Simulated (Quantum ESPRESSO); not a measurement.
**Electronic-structure run, with input and output: SiO2 (part 1 of 2)**

- system: SiO2 (P3₂21, 9 atoms in the cell)
- method: Kohn-Sham DFT of a periodic cell, PBEsol, GBRV 1.5 PBEsol, no spin polarisation (Quantum ESPRESSO 7.5)

The structure derives from a Materials Project entry.

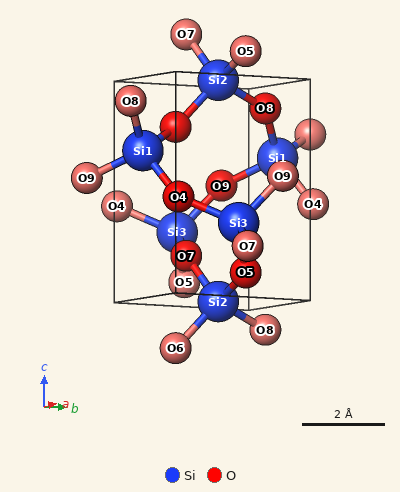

**Figure 1.** The structure as given in the input (ball-and-stick view of the cell of the calculation, seen at an oblique angle; neighbours outside the cell are drawn fainter; atoms are numbered from 1 in the order of the input). An atom can appear more than once, as a periodic image. Near neighbours in the periodic cell (some may lie outside the picture): Si has 4 O at 1.61 to 1.62 Å; O has 2 Si at 1.61 to 1.62 Å.

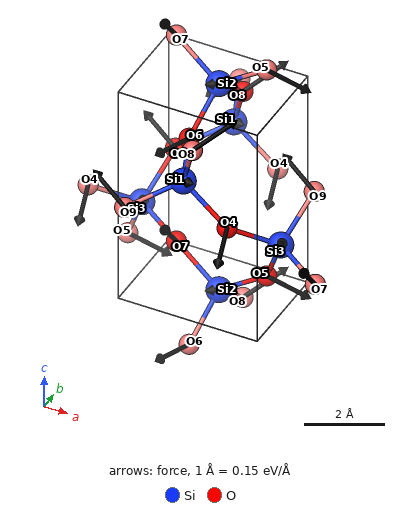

**Figure 2.** Forces on the atoms as black arrows (ball-and-stick view of the cell of the calculation, seen at an oblique angle; neighbours outside the cell are drawn fainter; atoms are numbered from 1 in the order of the input). The largest act on all 6 O atoms (0.21 eV/Å). The geometry is not a stationary point of this energy.

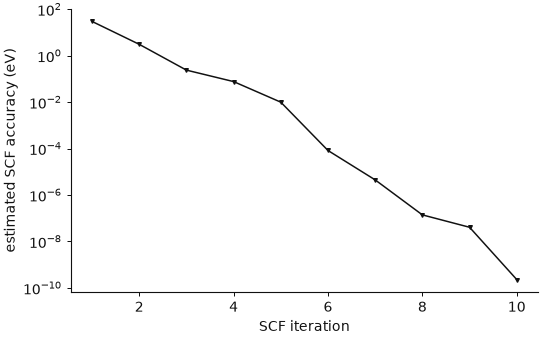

**Figure 3.** Convergence of the self-consistent field: estimated SCF accuracy against the iteration. The field takes 10 iterations in all.

The input that produced these results follows, with the program's output.

The input:
```
&CONTROL
  calculation = 'scf'
  prefix = 'pwscf'
  outdir = './tmp'
  pseudo_dir = './pseudo'
  tprnfor = .true.
  tstress = .true.
  disk_io = 'low'
/
&SYSTEM
  ibrav = 0
  celldm(1) = 8
  nat = 9
  ntyp = 2
  ecutwfc = 45
  ecutrho = 360
  nbnd = 33
  occupations = 'smearing'
  smearing = 'fd'
  degauss = 0.00367493
/
&ELECTRONS
  conv_thr = 1.8d-09
  electron_maxstep = 120
  mixing_beta = 0.5
/
ATOMIC_SPECIES
Si    28.0850 si_pbesol_v1.uspp.F.UPF
O     15.9990 o_pbesol_v1.2.uspp.F.UPF
CELL_PARAMETERS alat
  1.1613684664846   0.0000000000000   0.0000000000000
 -0.5806842332423   1.0057745951338   0.0000000000000
  0.0000000000000   0.0000000000000   1.2830355167864
ATOMIC_POSITIONS crystal
Si     0.4687982300    0.0000000000    0.6666666667
Si     0.5312017700    0.5312017700    0.0000000000
Si     0.0000000000    0.4687982300    0.3333333333
O      0.7314397900    0.1445383600    0.4521804000
O      0.8554616400    0.5869014300    0.1188470667
O      0.4130985700    0.2685602100    0.7855137333
O      0.2685602100    0.4130985700    0.2144862667
O      0.5869014300    0.8554616400    0.8811529333
O      0.1445383600    0.7314397900    0.5478196000
K_POINTS automatic
6 6 5 0 0 0
```

File bands.in:
```
&CONTROL
  calculation = 'bands'
  prefix = 'pwscf'
  outdir = './tmp'
  pseudo_dir = './pseudo'
  disk_io = 'low'
  verbosity = 'high'
/
&SYSTEM
  ibrav = 0
  celldm(1) = 8
  nat = 9
  ntyp = 2
  ecutwfc = 45
  ecutrho = 360
  nbnd = 33
  occupations = 'smearing'
  smearing = 'fd'
  degauss = 0.00367493
/
&ELECTRONS
  conv_thr = 1d-08
  electron_maxstep = 120
  mixing_beta = 0.5
  diago_full_acc = .true.
  startingwfc = 'random'
/
ATOMIC_SPECIES
Si    28.0850 si_pbesol_v1.uspp.F.UPF
O     15.9990 o_pbesol_v1.2.uspp.F.UPF
CELL_PARAMETERS alat
  1.1613684664846   0.0000000000000   0.0000000000000
 -0.5806842332423   1.0057745951338   0.0000000000000
  0.0000000000000   0.0000000000000   1.2830355167864
ATOMIC_POSITIONS crystal
Si     0.4687982300    0.0000000000    0.6666666667
Si     0.5312017700    0.5312017700    0.0000000000
Si     0.0000000000    0.4687982300    0.3333333333
O      0.7314397900    0.1445383600    0.4521804000
O      0.8554616400    0.5869014300    0.1188470667
O      0.4130985700    0.2685602100    0.7855137333
O      0.2685602100    0.4130985700    0.2144862667
O      0.5869014300    0.8554616400    0.8811529333
O      0.1445383600    0.7314397900    0.5478196000
K_POINTS crystal
60
 0.0000000000  0.0000000000  0.0000000000 1
 0.0714285714  0.0000000000  0.0000000000 1
 0.1428571429  0.0000000000  0.0000000000 1
 0.2142857143  0.0000000000  0.0000000000 1
 0.2857142857  0.0000000000  0.0000000000 1
 0.3571428571  0.0000000000  0.0000000000 1
 0.4285714286  0.0000000000  0.0000000000 1
 0.5000000000  0.0000000000  0.0000000000 1
 0.4444444444  0.1111111111  0.0000000000 1
 0.3888888889  0.2222222222  0.0000000000 1
 0.3333333333  0.3333333333  0.0000000000 1
 0.2916666667  0.2916666667  0.0000000000 1
 0.2500000000  0.2500000000  0.0000000000 1
 0.2083333333  0.2083333333  0.0000000000 1
 0.1666666667  0.1666666667  0.0000000000 1
 0.1250000000  0.1250000000  0.0000000000 1
 0.0833333333  0.0833333333  0.0000000000 1
 0.0416666667  0.0416666667  0.0000000000 1
 0.0000000000  0.0000000000  0.0000000000 1
 0.0000000000  0.0000000000  0.1000000000 1
 0.0000000000  0.0000000000  0.2000000000 1
 0.0000000000  0.0000000000  0.3000000000 1
 0.0000000000  0.0000000000  0.4000000000 1
 0.0000000000  0.0000000000  0.5000000000 1
 0.0625000000  0.0000000000  0.5000000000 1
 0.1250000000  0.0000000000  0.5000000000 1
 0.1875000000  0.0000000000  0.5000000000 1
 0.2500000000  0.0000000000  0.5000000000 1
 0.3125000000  0.0000000000  0.5000000000 1
 0.3750000000  0.0000000000  0.5000000000 1
 0.4375000000  0.0000000000  0.5000000000 1
 0.5000000000  0.0000000000  0.5000000000 1
 0.4583333333  0.0833333333  0.5000000000 1
 0.4166666667  0.1666666667  0.5000000000 1
 0.3750000000  0.2500000000  0.5000000000 1
 0.3333333333  0.3333333333  0.5000000000 1
 0.3000000000  0.3000000000  0.5000000000 1
 0.2666666667  0.2666666667  0.5000000000 1
 0.2333333333  0.2333333333  0.5000000000 1
 0.2000000000  0.2000000000  0.5000000000 1
 0.1666666667  0.1666666667  0.5000000000 1
 0.1333333333  0.1333333333  0.5000000000 1
 0.1000000000  0.1000000000  0.5000000000 1
 0.0666666667  0.0666666667  0.5000000000 1
 0.0333333333  0.0333333333  0.5000000000 1
 0.0000000000  0.0000000000  0.5000000000 1
 0.5000000000  0.0000000000  0.5000000000 1
 0.5000000000  0.0000000000  0.4166666667 1
 0.5000000000  0.0000000000  0.3333333333 1
 0.5000000000  0.0000000000  0.2500000000 1
 0.5000000000  0.0000000000  0.1666666667 1
 0.5000000000  0.0000000000  0.0833333333 1
 0.5000000000  0.0000000000  0.0000000000 1
 0.3333333333  0.3333333333  0.0000000000 1
 0.3333333333  0.3333333333  0.0833333333 1
 0.3333333333  0.3333333333  0.1666666667 1
 0.3333333333  0.3333333333  0.2500000000 1
 0.3333333333  0.3333333333  0.3333333333 1
 0.3333333333  0.3333333333  0.4166666667 1
 0.3333333333  0.3333333333  0.5000000000 1
```

Launched with:
```bash
OMP_NUM_THREADS=1 mpirun -n 2 pw.x -nk 2 -in pw.in > pw.out
OMP_NUM_THREADS=1 mpirun -n 2 pw.x -nk 2 -in bands.in > bands.out
```

Log:
```
This program is part of the open-source Quantum ESPRESSO suite
     for quantum simulation of materials; please cite
         "P. Giannozzi et al., J. Phys.:Condens. Matter 21 395502 (2009);
         "P. Giannozzi et al., J. Phys.:Condens. Matter 29 465901 (2017);
         "P. Giannozzi et al., J. Chem. Phys. 152 154105 (2020);
          URL
     in publications or presentations arising from this work. More details at

     Message from routine setup:
     using ibrav=0 with symmetry is DISCOURAGED, use correct ibrav instead

     K-points division:     npool     =       2
     Subspace diagonalization in iterative solution of the eigenvalue problem:
     a serial algorithm will be used

     G-vector sticks info
     --------------------
     sticks:   dense  smooth     PW     G-vecs:    dense   smooth      PW
     Sum        2149    1069    313                88453    31327    4859

     Using Slab Decomposition

     bravais-lattice index     =            0
     lattice parameter (alat)  =       8.0000  a.u.
     unit-cell volume          =     767.3250 (a.u.)^3
     number of atoms/cell      =            9
     number of atomic types    =            2
     number of electrons       =        48.00
     number of Kohn-Sham states=           33
     kinetic-energy cutoff     =      45.0000  Ry
     charge density cutoff     =     360.0000  Ry
     scf convergence threshold =      1.8E-09
     mixing beta               =       0.5000
     number of iterations used =            8  plain     mixing
     Exchange-correlation= SLA  PW   PSX  PSC
                           (   1   4  10   8   0   0   0)

     celldm(1)=   8.000000  celldm(2)=   0.000000  celldm(3)=   0.000000
     celldm(4)=   0.000000  celldm(5)=   0.000000  celldm(6)=   0.000000

     crystal axes: (cart. coord. in units of alat)
               a(1) = (   1.161368   0.000000   0.000000 )
               a(2) = (  -0.580684   1.005775   0.000000 )
               a(3) = (   0.000000   0.000000   1.283036 )

     reciprocal axes: (cart. coord. in units 2 pi/alat)
               b(1) = (  0.861053  0.497129 -0.000000 )
               b(2) = (  0.000000  0.994259  0.000000 )
               b(3) = (  0.000000 -0.000000  0.779402 )

     PseudoPot. # 1 for Si read from file:
     si_pbesol_v1.uspp.F.UPF
     Pseudo is Ultrasoft + core correction, Zval =  4.0
     Generated by new atomic code, or converted to UPF format
     Using radial grid of  899 points,  6 beta functions with:
                l(1) =   0
                l(2) =   0
                l(3) =   1
                l(4) =   1
                l(5) =   2
                l(6) =   2
     Q(r) pseudized with  8 coefficients,  rinner =    0.900   0.900   0.900
                                                       0.900   0.900

     PseudoPot. # 2 for O  read from file:
     o_pbesol_v1.2.uspp.F.UPF
     Pseudo is Ultrasoft + core correction, Zval =  6.0
     Generated by new atomic code, or converted to UPF format
     Using radial grid of  737 points,  5 beta functions with:
                l(1) =   0
                l(2) =   0
                l(3) =   1
                l(4) =   1
                l(5) =   2
     Q(r) pseudized with  8 coefficients,  rinner =    0.900   0.900   0.900
                                                       0.900   0.900

     atomic species   valence    mass     pseudopotential
     Si                4.00    28.08500     Si( 1.00)
     O                 6.00    15.99900     O ( 1.00)

      6 Sym. Ops. (no inversion) found ( 4 have fractional translation)

   Cartesian axes

     site n.     atom                  positions (alat units)
         1        Si     tau(   1) = (   0.5444475   0.0000000   0.8553570  )
         2        Si     tau(   2) = (   0.3084605   0.5342692   0.0000000  )
         3        Si     tau(   3) = (  -0.2722237   0.4715053   0.4276785  )
         4        O      tau(   4) = (   0.7655400   0.1453730   0.5801635  )
         5        O      tau(   5) = (   0.6527018   0.5902905   0.1524850  )
         6        O      tau(   6) = (   0.3238110   0.2701110   1.0078420  )
         7        O      tau(   7) = (   0.0720175   0.4154840   0.2751935  )
         8        O      tau(   8) = (   0.1848557   0.8604016   1.1305505  )
         9        O      tau(   9) = (  -0.2568733   0.7356636   0.7028720  )

     number of k points=    27  Fermi-Dirac smearing, width (Ry)=  0.0037
                       cart. coord. in units 2pi/alat
        k(    1) = (   0.0000000   0.0000000   0.0000000), wk =   0.0111111
        k(    2) = (   0.0000000   0.0000000   0.1558803), wk =   0.0222222
        k(    3) = (   0.0000000   0.0000000   0.3117607), wk =   0.0222222
        k(    4) = (   0.0000000   0.1657098   0.0000000), wk =   0.0666667
        k(    5) = (   0.0000000   0.1657098   0.1558803), wk =   0.0666667
        k(    6) = (   0.0000000   0.1657098   0.3117607), wk =   0.0666667
        k(    7) = (   0.0000000   0.3314195   0.0000000), wk =   0.0666667
        k(    8) = (   0.0000000   0.3314195   0.1558803), wk =   0.0666667
        k(    9) = (   0.0000000   0.3314195   0.3117607), wk =   0.0666667
        k(   10) = (   0.0000000  -0.4971293   0.0000000), wk =   0.0333333
        k(   11) = (   0.0000000  -0.4971293   0.1558803), wk =   0.0666667
        k(   12) = (   0.0000000  -0.4971293   0.3117607), wk =   0.0666667
        k(   13) = (   0.1435089   0.2485646   0.0000000), wk =   0.0666667
        k(   14) = (   0.1435089   0.2485646   0.1558803), wk =   0.1333333
        k(   15) = (   0.1435089   0.2485646   0.3117607), wk =   0.1333333
        k(   16) = (   0.1435089   0.4142744   0.0000000), wk =   0.1333333
        k(   17) = (   0.1435089   0.4142744   0.1558803), wk =   0.1333333
        k(   18) = (   0.1435089   0.4142744   0.3117607), wk =   0.1333333
        k(   19) = (   0.2870177   0.4971293   0.0000000), wk =   0.0222222
        k(   20) = (   0.2870177   0.4971293   0.1558803), wk =   0.0444444
        k(   21) = (   0.2870177   0.4971293   0.3117607), wk =   0.0444444
        k(   22) = (   0.0000000   0.1657098  -0.1558803), wk =   0.0666667
        k(   23) = (   0.0000000   0.1657098  -0.3117607), wk =   0.0666667
        k(   24) = (   0.0000000   0.3314195  -0.1558803), wk =   0.0666667
        k(   25) = (   0.0000000   0.3314195  -0.3117607), wk =   0.0666667
        k(   26) = (  -0.1435089   0.4142744  -0.1558803), wk =   0.1333333
        k(   27) = (  -0.1435089   0.4142744  -0.3117607), wk =   0.1333333

     Dense  grid:    88453 G-vectors     FFT dimensions: (  60,  60,  72)

     Smooth grid:    31327 G-vectors     FFT dimensions: (  40,  40,  45)

     Check: negative core charge=   -0.000001

     Initial potential from superposition of free atoms

     starting charge      47.9980, renormalised to      48.0000
     Starting wfcs are   36 randomized atomic wfcs

     Self-consistent Calculation

     iteration #  1     ecut=    45.00 Ry     beta= 0.50
     Davidson diagonalization with overlap
     ethr =  1.00E-02,  avg # of iterations =  3.4

     total energy              =    -222.39852448 Ry
     estimated scf accuracy    <       2.22501159 Ry

     iteration #  2     ecut=    45.00 Ry     beta= 0.50
     Davidson diagonalization with overlap
     ethr =  4.64E-03,  avg # of iterations =  2.2

     total energy              =    -223.02350146 Ry
     estimated scf accuracy    <       0.22992033 Ry

     iteration #  3     ecut=    45.00 Ry     beta= 0.50
     Davidson diagonalization with overlap
     ethr =  4.79E-04,  avg # of iterations =  5.4

     total energy              =    -223.04916947 Ry
     estimated scf accuracy    <       0.01768850 Ry

     iteration #  4     ecut=    45.00 Ry     beta= 0.50
     Davidson diagonalization with overlap
     ethr =  3.69E-05,  avg # of iterations =  6.2

     total energy              =    -223.05195761 Ry
     estimated scf accuracy    <       0.00562283 Ry

     iteration #  5     ecut=    45.00 Ry     beta= 0.50
     Davidson diagonalization with overlap
     ethr =  1.17E-05,  avg # of iterations =  3.9

     total energy              =    -223.05209132 Ry
     estimated scf accuracy    <       0.00076871 Ry

     iteration #  6     ecut=    45.00 Ry     beta= 0.50
     Davidson diagonalization with overlap
     ethr =  1.60E-06,  avg # of iterations =  6.3

     total energy              =    -223.05229401 Ry
     estimated scf accuracy    <       0.00000612 Ry

     iteration #  7     ecut=    45.00 Ry     beta= 0.50
     Davidson diagonalization with overlap
     ethr =  1.27E-08,  avg # of iterations =  4.7

     total energy              =    -223.05230329 Ry
     estimated scf accuracy    <       0.00000033 Ry
```

Timing: the PBEsol band structure behind this (9 atoms in its input) took 55 s of wall time on 2 MPI ranks of AMD EPYC 9R45 (Zen 5). The host was shared with other jobs, which can slow a run.
